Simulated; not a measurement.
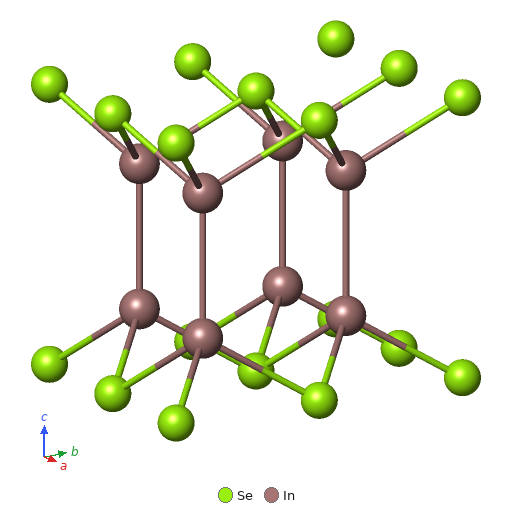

System: InSe (a slab or sheet, periodic in two directions). The picture shows the slab (repeated in the plane, vacuum cut away).

The given structure:
```
CELL_PARAMETERS angstrom
4.02656 0.00000 0.00000
-2.01328 3.48710 0.00000
0.00000 0.00000 36.72119
ATOMIC_POSITIONS crystal
Se 0.00000 0.00000 0.42665
In 0.66667 0.33333 0.46194
In 0.66667 0.33333 0.53804
Se 0.00000 0.00000 0.57332
```

Method: a free-standing sheet in an external electric field along +c, atoms held, the sheet is isolated along c, plane waves with PAW datasets, Γ-centred k mesh. Level: PBE with D3(BJ), no spin polarisation.

```json
{"setting": "wave cutoff", "value": "420 eV"}
{"setting": "k mesh", "value": "12×12×1"}
{"setting": "occupations", "value": "Gaussian"}
{"setting": "smearing width", "value": "0.02 eV"}
{"setting": "cell kind", "value": "slab"}
{"setting": "boundary", "value": "isolated"}
```

Describe the result: the energy change against field along the normal. The field along the normal takes the values −0.20, 0.00, 0.10, 0.20, 0.35 V/Å.

A parabola through the points at small field, E = −pF − αF²/2, gives a polarisability α of 0.57 e·Å²/V per cell and a dipole p of 0.000 e·Å, zero within the fit. Among the computed points the energy change is highest at 0.00 V/Å and falls on both sides, to −11.30 meV/cell at −0.20 V/Å and −34.60 meV/cell at 0.35 V/Å, as the field polarises the system.

```csv
field along the normal (V/Å),energy change (meV/cell)
-0.20,-11.30
0.00,0.00
0.10,-2.82
0.20,-11.30
0.35,-34.60
```

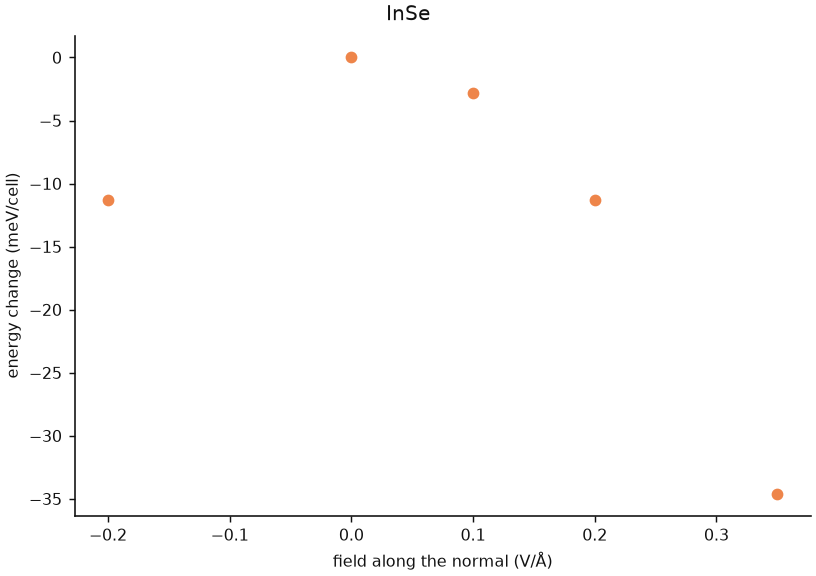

Caveats: xc potential rough in thin density.

Run times: 4 timed runs behind this (PBE+D3(BJ) single point; inputs of 4 atoms) needed 20 to 23 s of wall time each, on 2 threads of Intel Xeon 6975P-C (Granite Rapids). Launch command: `dft run input.yaml --threads 2 --pin off --max-ram 5120MiB --backend cpu --events-out ev --progress --plain --runs-dir out`. The hosts were shared with other jobs. The program was a development build.
